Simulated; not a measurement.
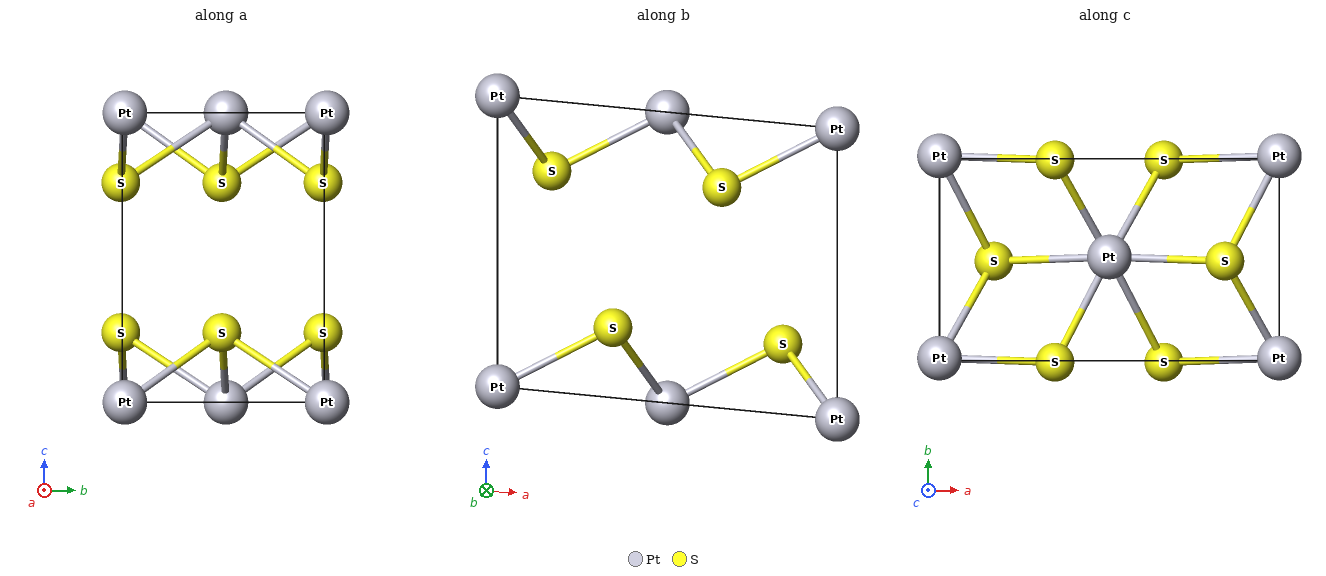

Drawn in the ball-and-stick manner and seen along the a axis, along the b axis and along the c axis. The conventional unit cell is drawn as a box.

Treated as bonds: Pt–S up to 2.76 Å (cut-off distances).

The composition is PtS$_{2}$.

Question: What is S bonded to?

Answer: Each S has three Pt in a trigonal pyramidal arrangement.

Question: How far does the bonding extend?

Answer: The contacts within bonding distance build PtS2 layers parallel to (001).

The starting point was a structure as deposited in the Crystallography Open Database. The cell was then strained or its atoms displaced on purpose. It was run through an electronic-structure code as a DFT input.

At this level of theory the cell isn't at rest (compressed, at 35 GPa and force components up to 2.4 eV/Å), so its distances can differ from those at equilibrium, the more so the softer the solid.

The PBE single point behind this (3 atoms in its input) took 21 s of wall time on one thread (processor not recorded). The command was `dft run input.yaml --threads 1 --pin off --max-ram 1331MiB --backend cpu --events-out ev --progress --plain --runs-dir out`. The program was a development build.
